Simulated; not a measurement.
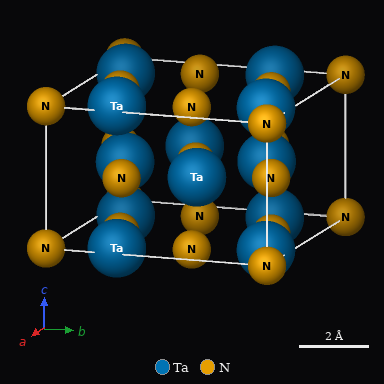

The structure above is drawn in spheres-only style and viewed slightly off an axis. The conventional unit cell is outlined; an atom on or near a face, edge or corner is repeated at each equivalent position.

Ta$_{4}$N$_{5}$, space group I4/m (No. 87), a = 6.87 Å, b = 6.87 Å, c = 4.27 Å, α = 90.00°, β = 90.00°, γ = 90.00°.

Method: DFT PBEsol, scalar-relativistic, plane waves, PAW; 420 eV cutoff, k-points about 0.17 Å⁻¹ apart, Gaussian smearing of 0.1 eV, no spin polarisation.

**Predict the gap.**

No gap: in this calculation bands cross the Fermi level.

**Would the cell expand or shrink if it could?**

The computed pressure is -5.1 GPa (stretched: it would shrink). The stress isn't hydrostatic: its largest component is 5.8 GPa in size.

The cell started as a structure listed in the Materials Project. Earlier steps of the study, as a rule a relaxation of our own, may have changed the cell and positions, so they can lie some per cent off the listed ones. It was run through an electronic-structure code as a DFT input.

At this level of theory the run's own cell isn't at rest (stretched, at -5 GPa), so its distances can differ from those at equilibrium, the more so the softer the solid.

Cost: the PBEsol single point behind this (9 atoms in its input) needed 24 s of wall time on 2 threads of Arm Neoverse V2, with a peak memory of 0.7 GiB. The command was `dft run input.yaml --threads 2 --pin off --max-ram 5120MiB --backend cpu --events-out ev --progress --plain --runs-dir out`. The host was shared with other jobs. The program was a development build.
